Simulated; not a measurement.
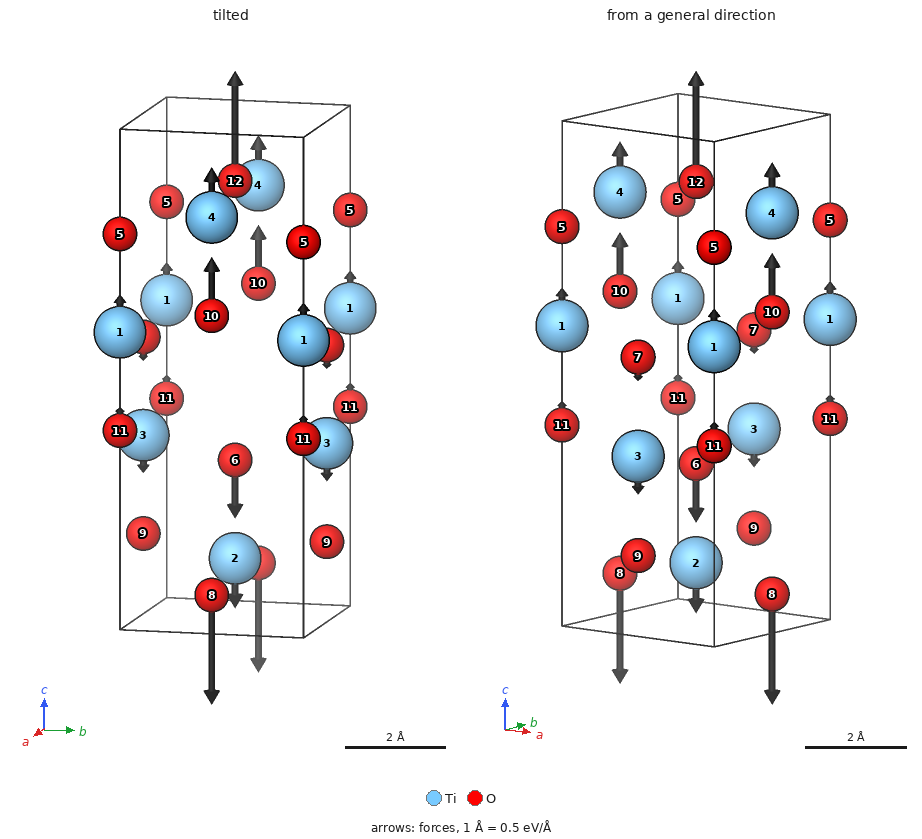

Spheres-only representation of a periodic structure, projected slightly off an axis and from a general direction. The simulation cell is outlined; an atom on or near a face, edge or corner is repeated at each equivalent position. The arrows are the computed forces on the atoms.

System: TiO2. Results below were computed with an electronic-structure code, DFT PBE, scalar-relativistic, plane waves, PAW; the settings were a kinetic-energy cutoff of 420 eV, a 7×7×3 grid in reciprocal space, Gaussian smearing of 0.05 eV, no spin polarisation.

Is the structure at rest?

Answer. No. The atoms still feel forces of up to about 0.96 eV/Å, far above a usual threshold of 0.01 to 0.03 eV/Å.

On which atom is the force largest?

Answer. O8 and O12, about 0.96 eV/Å.

Its origin is a structure as deposited in the Crystallography Open Database. The cell was then strained or its atoms displaced on purpose. A calculation with the program used it as input.

The PBE single point behind this (12 atoms in its input) took 9.2 s of wall time on 2 threads of Arm Neoverse V2, with a peak memory of 0.54 GiB. The host was shared, so the time is rough. The program was a development build.
